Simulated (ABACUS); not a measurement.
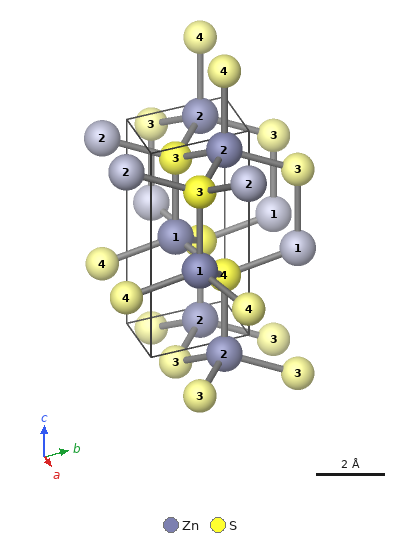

Figure 1. The structure as given in the input (ball-and-stick view of the cell of the calculation, repeated 2 × 1 × 1, seen slightly off an axis; neighbours outside the cell are drawn fainter; atoms are numbered from 1 in the order of the input). An atom can appear more than once, as a periodic image.

ZnS: band-structure run (part 1 of 2)

System: ZnS (P6₃mc, 4 atoms in the cell).
Method: Kohn-Sham DFT of a periodic cell, PBE, PseudoDojo NC FR 0.4 PBE standard, no spin polarisation (ABACUS 3.10.1).

The structure derives from an entry of the Crystallography Open Database. It belongs to a series of runs on one base structure; here: spin_orbit = off (averaged projectors).

Log
```
ABACUS v3.10.1

               Atomic-orbital Based Ab-initio Computation at UStc

 ------------------------------------------------------------------------------------

 READING GENERAL INFORMATION
                           global_out_dir = OUT.ZnS/
                           global_in_card = INPUT
                               pseudo_dir = ./
                              orbital_dir = ./
                                    DSIZE = 4
                                    GSIZE = 1

 READING UNITCELL INFORMATION
                                    ntype = 2
                  lattice constant (Bohr) = 7.20175
              lattice constant (Angstrom) = 3.811

 READING ATOM TYPE 1
                               atom label = Zn
                      L=0, number of zeta = 3
                      L=1, number of zeta = 2
                      L=2, number of zeta = 2
                      L=3, number of zeta = 1
             number of atom for this type = 2

 READING ATOM TYPE 2
                               atom label = S
                      L=0, number of zeta = 2
                      L=1, number of zeta = 2
                      L=2, number of zeta = 1
             number of atom for this type = 2

                        TOTAL ATOM NUMBER = 4
DIRECT COORDINATES
    atom                   x                   y                   z     mag                  vx                  vy                  vz
taud_Zn1            0.6666666667        0.3333333333        0.5000000000  0.0000        0.0000000000        0.0000000000        0.0000000000
taud_Zn2            0.3333333333        0.6666666667        0.0000000000  0.0000        0.0000000000        0.0000000000        0.0000000000
taud_S1            0.6666666667        0.3333333333        0.8850000000  0.0000        0.0000000000        0.0000000000        0.0000000000
taud_S2            0.3333333333        0.6666666667        0.3850000000  0.0000        0.0000000000        0.0000000000        0.0000000000

                          Volume (Bohr^3) = 529.142
                             Volume (A^3) = 78.4106

 Lattice vectors: (Cartesian coordinate: in unit of a_0)
                   +1                  +0                  +0
                 -0.5           +0.866025                  +0
                   +0                  +0            +1.63579
 Reciprocal vectors: (Cartesian coordinate: in unit of 2 pi/a_0)
                   +1            +0.57735                  -0
                   -0             +1.1547                  -0
                   +0                  -0           +0.611325
 The esolver type has been set to : ksdft_lcao

                PAO radial cut off (Bohr) = 7

 Read in pseudopotential file is Zn.upf
                     pseudopotential type = NC
          exchange-correlation functional = PBE
                 nonlocal core correction = 1
                        valence electrons = 20
                                     lmax = 2
                           number of zeta = 4
                     number of projectors = 6
                           L of projector = 0
                           L of projector = 0
                           L of projector = 1
                           L of projector = 1
                           L of projector = 2
                           L of projector = 2
                PAO radial cut off (Bohr) = 7

 Read in pseudopotential file is S.upf
                     pseudopotential type = NC
          exchange-correlation functional = PBE
                 nonlocal core correction = 1
                        valence electrons = 6
                                     lmax = 2
                           number of zeta = 2
                     number of projectors = 6
                           L of projector = 0
                           L of projector = 0
                           L of projector = 1
                           L of projector = 1
                           L of projector = 2
                           L of projector = 2
     initial pseudo atomic orbital number = 28

 SETUP THE ELECTRONS NUMBER
            electron number of element Zn = 20
      total electron number of element Zn = 40
             electron number of element S = 6
       total electron number of element S = 12
            AUTOSET number of electrons:  = 52
                           occupied bands = 26
                                   NLOCAL = 78
                                   NBANDS = 38
                                   NBANDS = 38
                                   NLOCAL = 78

%%%%%%%%%%%%%%%%%%%%%%%%%%%%%%%%%%%%%%%%%%%%%%%%%%%%%%%%%%%%%%%%%%%%%%%%%%%%%%%%%%%%%%%%%%%%%%%%%%%%%%%%%%
 Warning: the number of valence electrons in pseudopotential > 12 for Zn: [Ar] 3d10 4s2
 Pseudopotentials with additional electrons can yield (more) accurate outcomes, but may be less efficient.
 If you're confident that your chosen pseudopotential is appropriate, you can safely ignore this warning.
%%%%%%%%%%%%%%%%%%%%%%%%%%%%%%%%%%%%%%%%%%%%%%%%%%%%%%%%%%%%%%%%%%%%%%%%%%%%%%%%%%%%%%%%%%%%%%%%%%%%%%%%%%

 SETUP THE PLANE WAVE BASIS
 energy cutoff for charge/potential (unit:Ry) = 400
            fft grid for charge/potential = [ 45, 45, 75 ]
                        fft grid division = [ 5, 5, 5 ]
        big fft grid for charge/potential = [ 9, 9, 15 ]
                                     nbxx = 324
                                     nrxx = 40500

 SETUP PLANE WAVES FOR CHARGE/POTENTIAL
                    number of plane waves = 71379
                         number of sticks = 1417

 PARALLEL PW FOR CHARGE/POTENTIAL
     PROC   COLUMNS(POT)             PW
        1            355          17851
        2            354          17842
        3            354          17844
        4            354          17842
 --------------- sum -------------------
        4           1417          71379
                            number of |g| = 3038
                                  max |g| = 525.42
                                  min |g| = 1.33333

----------- Double Check Mixing Parameters Begin ------------
mixing_type: broyden
mixing_beta: 0.7
mixing_gg0: 1
mixing_gg0_min: 0.1
mixing_ndim: 8
----------- Double Check Mixing Parameters End ------------

 LATTICE VECTORS: (CARTESIAN COORDINATE: IN UNIT OF A0)
                   +1                  +0                  +0
                 -0.5           +0.866025                  +0
                   +0                  +0            +1.63579
                       right hand lattice = 1
                                   NORM_A = 1
                                   NORM_B = 1
                                   NORM_C = 1.63579
                           ALPHA (DEGREE) = 90
                           BETA  (DEGREE) = 90
                           GAMMA (DEGREE) = 120

 The lattice vectors have been changed (STRU_SIMPLE.cif)

(for optimal symmetric configuration:)
                             BRAVAIS TYPE = 4
                     BRAVAIS LATTICE NAME = 04. Hexagonal cell
                                    ibrav = 4
                                    IBRAV = 4
                                  BRAVAIS = HEXAGONAL CELL
                       LATTICE CONSTANT A = 1
                                C/A RATIO = 1.63579
Original cell was already a primitive cell.
                        ROTATION MATRICES = 24
              PURE POINT GROUP OPERATIONS = 6
                   SPACE GROUP OPERATIONS = 12
                                       C2 = 0
                                       C3 = 2
                                       C4 = 0
                                       C6 = 0
                                       S1 = 3
                                       S3 = 0
                                       S4 = 0
                                       S6 = 0
                              POINT GROUP = C_3v
                                       C2 = 1
                                       C3 = 2
                                       C4 = 0
                                       C6 = 2
                                       S1 = 6
                                       S3 = 0
                                       S4 = 0
                                       S6 = 0
               POINT GROUP IN SPACE GROUP = C_6v

 SETUP K-POINTS
                                    nspin = 1
                   Input type of k points = Monkhorst-Pack(Gamma)
                                   nkstot = 75
                       right hand lattice = 1
(for reciprocal lattice: )
                             BRAVAIS TYPE = 4
                     BRAVAIS LATTICE NAME = 04. Hexagonal cell
                                    ibrav = 4
                       right hand lattice = 1
(for k-lattice: )
                             BRAVAIS TYPE = 4
                     BRAVAIS LATTICE NAME = 04. Hexagonal cell
                                    ibrav = 4
                       right hand lattice = 1
                        ROTATION MATRICES = 24
                               nkstot_ibz = 10
K-POINTS REDUCTION ACCORDING TO SYMMETRY
     IBZ    DIRECT_X    DIRECT_Y    DIRECT_Z  WEIGHT  ibz2bz
       1  0.00000000  0.00000000  0.00000000  0.0133       0
       2 -0.20000000  0.20000000  0.00000000  0.0800       1
       3 -0.40000000  0.40000000  0.00000000  0.0800       2
       4 -0.20000000  0.40000000  0.00000000  0.0800       6
       5  0.40000000  0.40000000  0.00000000  0.0800       7
       6  0.00000000  0.00000000  0.33333333  0.0267      25
       7 -0.20000000  0.20000000  0.33333333  0.1600      26
       8 -0.40000000  0.40000000  0.33333333  0.1600      27
       9 -0.20000000  0.40000000  0.33333333  0.1600      31
      10  0.40000000  0.40000000  0.33333333  0.1600      32

                               nkstot now = 10
[... K-POINTS DIRECT COORDINATES: 10 rows ...]

           k-point number in this process = 10
       minimum distributed K point number = 10
[... stars of the k points ...]

[... K-POINTS CARTESIAN COORDINATES: 10 rows ...]

[... K-POINTS DIRECT COORDINATES: 10 rows ...]

 SETUP PLANE WAVES FOR WAVE FUNCTIONS
     energy cutoff for wavefunc (unit:Ry) = 100
              fft grid for wave functions = [ 45, 45, 75 ]
                    number of plane waves = 11045
                         number of sticks = 421

 PARALLEL PW FOR WAVE FUNCTIONS
     PROC   COLUMNS(POT)             PW
        1            105           2761
        2            105           2761
        3            106           2764
        4            105           2759
 --------------- sum -------------------
        4            421          11045

 SET NONLOCAL PSEUDOPOTENTIAL PROJECTORS
 SET NONLOCAL PSEUDOPOTENTIAL PROJECTORS
 max number of nonlocal projetors among all species is 6

 -------------------------------------------
 SELF-CONSISTENT
 -------------------------------------------

 SETUP SEARCHING RADIUS FOR PROGRAM TO SEARCH ADJACENT ATOMS
                  longest orb rcut (Bohr) = 7
   longest nonlocal projector rcut (Bohr) = 1.9
                     search radius (Bohr) = 17.8
              searching radius is (Bohr)) = 17.8
         searching radius unit is (Bohr)) = 7.2
                         PeriodicBoundary = 1
                        Radius(unit:lat0) = 2.47
                                   glayer = [ 4, 4, 3 ]
                             glayer_minus = [ 3, 3, 2 ]

Find the coordinate range of the input atom(unit:lat0).
                                  min_tau = [ -4.5, -2.31, -3.27 ]
                                  max_tau = [ 5, 3.18, 4.72 ]
                                BoxNumber = [ 7, 7, 5 ]

 SETUP EXTENDED REAL SPACE GRID FOR GRID INTEGRATION
                          real space grid = [ 45, 45, 75 ]
                 big cell numbers in grid = [ 9, 9, 15 ]
             meshcell numbers in big cell = [ 5, 5, 5 ]
                        extended fft grid = [ 11, 11, 9 ]
                dimension of extened grid = [ 32, 32, 34 ]
                            UnitCellTotal = 75
              Atom number in sub-FFT-grid = 4
    Local orbitals number in sub-FFT-grid = 78
                                ParaV.nnr = 51121
                                 init_chg = atomic

 LCAO ALGORITHM --------------- ION=   1  ELEC=   1--------------------------------

 Density error is 0.0461362062741
----------------------------------------------------------
     Energy           Rydberg                 eV
----------------------------------------------------------
 E_KohnSham     -880.3482212438      -11977.7520330803
 E_Harris       -888.5643517934      -12089.5382240673
 E_Fermi        0.6171397575         8.3966171650
----------------------------------------------------------

 LCAO ALGORITHM --------------- ION=   1  ELEC=   2--------------------------------

 Density error is 0.0189421015134
----------------------------------------------------------
     Energy           Rydberg                 eV
----------------------------------------------------------
 E_KohnSham     -880.4080356309      -11978.5658495672
 E_Harris       -875.4133815619      -11910.6100946895
 E_Fermi        0.6475639160         8.8105590773
----------------------------------------------------------

 LCAO ALGORITHM --------------- ION=   1  ELEC=   3--------------------------------

 Density error is 0.00701652230288
----------------------------------------------------------
     Energy           Rydberg                 eV
----------------------------------------------------------
 E_KohnSham     -880.4141150044      -11978.6485636869
 E_Harris       -879.9905533103      -11972.8857111923
 E_Fermi        0.6446721487         8.7712145642
----------------------------------------------------------

 LCAO ALGORITHM --------------- ION=   1  ELEC=   4--------------------------------

 Density error is 0.000990023706851
----------------------------------------------------------
     Energy           Rydberg                 eV
----------------------------------------------------------
 E_KohnSham     -880.4142193545      -11978.6499834428
 E_Harris       -880.3750343151      -11978.1168436310
 E_Fermi        0.6441887667         8.7646378140
----------------------------------------------------------

 LCAO ALGORITHM --------------- ION=   1  ELEC=   5--------------------------------

 Density error is 0.00019044910091
----------------------------------------------------------
     Energy           Rydberg                 eV
----------------------------------------------------------
 E_KohnSham     -880.4142242436      -11978.6500499628
 E_Harris       -880.4156961192      -11978.6700758582
 E_Fermi        0.6448899162         8.7741774434
----------------------------------------------------------

 LCAO ALGORITHM --------------- ION=   1  ELEC=   6--------------------------------

 Density error is 2.14351842661e-05
----------------------------------------------------------
     Energy           Rydberg                 eV
----------------------------------------------------------
 E_KohnSham     -880.4142244087      -11978.6500522096
 E_Harris       -880.4082000649      -11978.5680868063
 E_Fermi        0.6449831961         8.7754465814
----------------------------------------------------------

 LCAO ALGORITHM --------------- ION=   1  ELEC=   7--------------------------------

 Density error is 4.58190908814e-06
----------------------------------------------------------
     Energy           Rydberg                 eV
```

Hardware: 4 MPI ranks of Intel Xeon Platinum 8375C (Ice Lake). Command: `OMP_NUM_THREADS=1 mpirun -np 4 abacus > log`.
